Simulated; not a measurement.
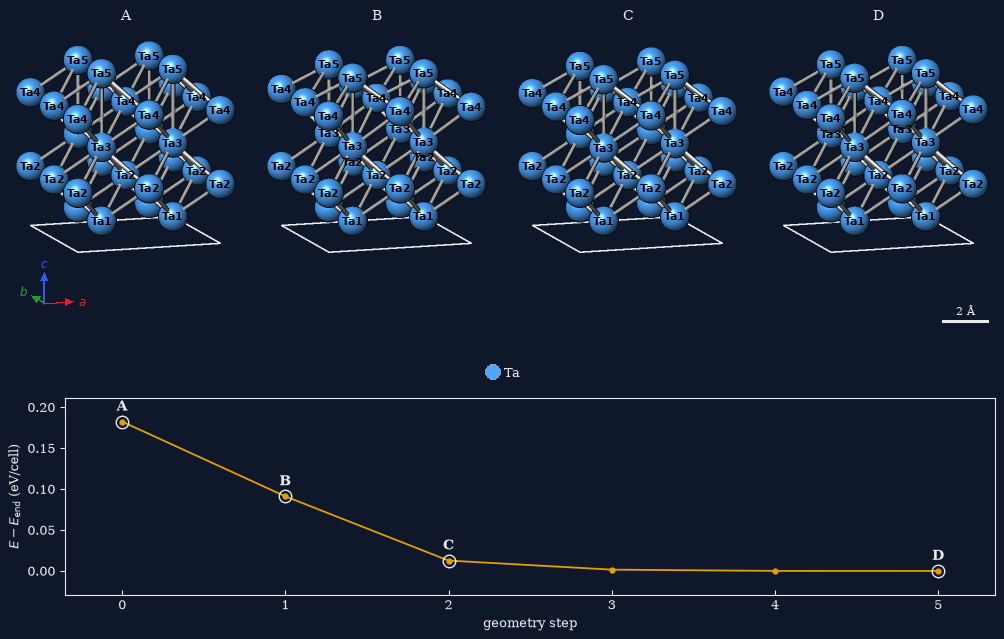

Frames of a constrained relaxation of a slab of composition Ta (cut from the Im-3m phase), marked on the history of the run. The picture is a ball-and-stick view of the 2 × 2 repeat of the cell, outlined in the plane, without the vacuum, seen slightly off an axis.

Case: clean slab, lower half held. The slab is the (1 0 0) face of Ta. 2 atoms are held fixed.

Level of theory: DFT PBEsol, scalar-relativistic, plane waves, PAW.

The input:
```yaml
crystal:
  lattice:
    - [3.2805195246, 0.0, 0.0]
    - [0.0, 3.2805195246, 0.0]
    - [0.0, 0.0, 23.5610390493]
  atoms:
    - { symbol: Ta, position: [0.5, 0.5, 0.3607650742] }
    - { symbol: Ta, position: [0.0, 0.0, 0.4303825371] }
    - { symbol: Ta, position: [0.5, 0.5, 0.5] }
    - { symbol: Ta, position: [0.0, 0.0, 0.5696174629] }
    - { symbol: Ta, position: [0.5, 0.5, 0.6392349258] }
basis:
  ecutwfc: 420
kpoints:
  mp_grid: { grid: [9, 9, 1] }
hamiltonian:
  xc: pbesol
scf:
  occupations: { method: gaussian, width: 0.1 }
output:
  forces: true
  eigenvalues: true
  write_density: true
  write_potential: true
  elf: true
  volumetric_format: npy
relax:
  adjacent_minimum: "off"
  f_tol: 0.03
  max_steps: 70
  constraints: [{ sites: [0, 1] }]
efield:
  axis: 3
  dipole_correction: true
  ramp_width: 0.04
```

Run as
```bash
dft run input.yaml --threads 1 --pin off --max-ram 2560MiB --backend cpu --events-out ev --progress --plain --runs-dir out
```

### Describe the path.

The energy falls by 0.182 eV per cell of the calculation in 5 geometry steps. The largest force component left free by the constraints goes from 1.5 to 0.0013 eV/Å. Ta5 moves most: 0.20 Å along the normal (−c). The lattice vectors keep their values. Among the contacts that change: Ta3–Ta5 3.281 → 3.077 Å, Ta4–Ta5 2.841 → 2.715 Å, Ta2–Ta4 3.281 → 3.313 Å, Ta3–Ta4 2.841 → 2.856 Å. Among the angles between lasting bonds that change: Ta4–Ta5–Ta4 109.5° → 117.4°, Ta4–Ta5–Ta4 70.5° → 74.3°. From step 0 to 1: Ta5 moves most (0.20 Å), energy −91.3 meV per cell of the calculation. From step 1 to 2: Ta4 moves most (0.19 Å), energy −78.4 meV per cell of the calculation. From step 2 to 5: Ta atoms move most (0.07 Å), energy −12.7 meV per cell of the calculation.

```tsv
step	E − E(0), meV/atom	largest force component, eV/Å
0	0.00	1.4897
1	-18.25	1.6284
2	-33.94	0.3104
3	-36.16	0.1515
4	-36.47	0.0303
5	-36.48	0.0013
```

Time and hardware: a run of the PBEsol relaxation behind this (5 atoms in its input) needed 3.9 min of wall time on one thread of Intel Xeon at 2.5 GHz (Skylake/Cascade Lake), with a peak memory of 0.48 GiB. The host was shared, so the time is rough. The program was a development build.
